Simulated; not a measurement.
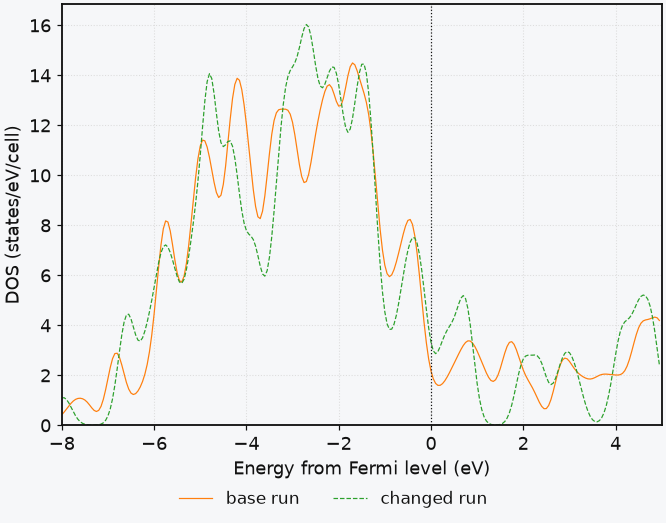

Densities of states of two runs on AlPd5I2, space group I4/mmm (No. 139), 8 atoms in the cell, each from its own Fermi level, built from the levels of each run's k mesh with Gaussians 0.4 eV wide, which blur the band edges.

Base run: DFT with PBE, PAW plane waves, no spin polarisation, 5×5×5 k mesh, 420 eV cutoff.

The second run changes kpoints.mp_grid.grid from [5, 5, 5] to [2, 2, 2], scf.mixing.algorithm from the default to broyden and scf.mixing.beta from the default to 0.1.

Question: What do the changes do to the electronic structure?

Answer: Both runs have no gap on their mesh. The coarser mesh has fewer levels, so its curve breaks up into taller, sparser peaks. The free energy rises by 70 meV an atom. The changed setting is too loose to trust, so the base run is the one to use.

On the base run: The atoms aren't at rest in this cell (largest force 0.6 eV/Å), so the relaxed material can differ.

Of two timed runs behind this (inputs of 8 atoms), the shorter needed 4.3 s of wall time and the longer 13 s, on one thread of Arm Neoverse V1. The hosts were shared with other jobs. The program was a development build.
